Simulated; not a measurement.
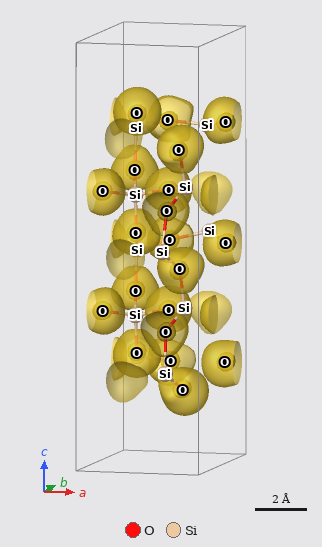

The picture shows: SiO$_{2}$ (slab). Isosurface of the ELF at 0.7 (yellow), seen slightly off an axis. Only the valence region is drawn (cores and ρ < 0.01 e/Å³ removed). Sticks mark near contacts.

The calculation used DFT PBEsol, scalar-relativistic, plane waves, PAW.

```yaml
crystal:
  lattice:
    - [5.02689, 0.00000, 0.00000]
    - [0.00000, 7.00564, 0.00000]
    - [0.00000, 0.00000, 26.54106]
  atoms:
    - { symbol: O, position: [0.79264, 0.21694, 0.29810] }
    - { symbol: Si, position: [0.19589, 0.78384, 0.32691] }
    - { symbol: O, position: [0.89390, 0.83151, 0.32069] }
    - { symbol: O, position: [0.40982, 0.93919, 0.31619] }
    - { symbol: Si, position: [0.71247, 0.03708, 0.32699] }
    - { symbol: O, position: [0.27513, 0.56986, 0.33964] }
    - { symbol: O, position: [0.71123, 0.05602, 0.38991] }
    - { symbol: Si, position: [0.29334, 0.49238, 0.39834] }
    - { symbol: O, position: [0.59269, 0.42814, 0.41091] }
    - { symbol: O, position: [0.09168, 0.31957, 0.40928] }
    - { symbol: Si, position: [0.78960, 0.24757, 0.42033] }
    - { symbol: O, position: [0.21818, 0.68941, 0.42881] }
    - { symbol: O, position: [0.77489, 0.18986, 0.47998] }
    - { symbol: Si, position: [0.20349, 0.75104, 0.48843] }
    - { symbol: O, position: [0.90524, 0.82386, 0.50070] }
    - { symbol: O, position: [0.40524, 0.92614, 0.49930] }
    - { symbol: Si, position: [0.70349, 0.99896, 0.51157] }
    - { symbol: O, position: [0.27489, 0.56014, 0.52002] }
    - { symbol: O, position: [0.71818, 0.06059, 0.57119] }
    - { symbol: Si, position: [0.28960, 0.50243, 0.57967] }
    - { symbol: O, position: [0.59168, 0.43044, 0.59072] }
    - { symbol: O, position: [0.09269, 0.32186, 0.58909] }
    - { symbol: Si, position: [0.79334, 0.25762, 0.60166] }
    - { symbol: O, position: [0.21123, 0.69398, 0.61009] }
    - { symbol: O, position: [0.77513, 0.18014, 0.66036] }
    - { symbol: Si, position: [0.21247, 0.71292, 0.67301] }
    - { symbol: O, position: [0.90983, 0.81081, 0.68381] }
    - { symbol: O, position: [0.39391, 0.91849, 0.67931] }
    - { symbol: Si, position: [0.69590, 0.96616, 0.67309] }
    - { symbol: O, position: [0.29264, 0.53305, 0.70189] }
```

Question: What do the ELF domains correspond to?

Answer: The ELF exceeds this value in 20 regions on O in which the atom's valence shell and bonds are merged, counted in one cell of 30 atoms. Counts are for one cell; the picture repeats the cell along the surface.

Values along some short contacts:
Si–O (1.53 Å): the ELF peaks at about 0.80 between the atoms (a short, strongly polar bond). Si–O (1.59 Å): the ELF peaks at about 0.85 between the atoms, as expected for a polar covalent bond.

A run of the PBEsol relaxation behind this (30 atoms in its input) needed 25 min (wall time) on 4 threads of AMD EPYC (Zen 3), with a peak memory of 2.6 GiB. The command was `dft run input.yaml --threads 4 --pin off --max-ram 10240MiB --backend cpu --events-out ev --progress --plain --runs-dir out`. The host was shared, and the program was a development build.
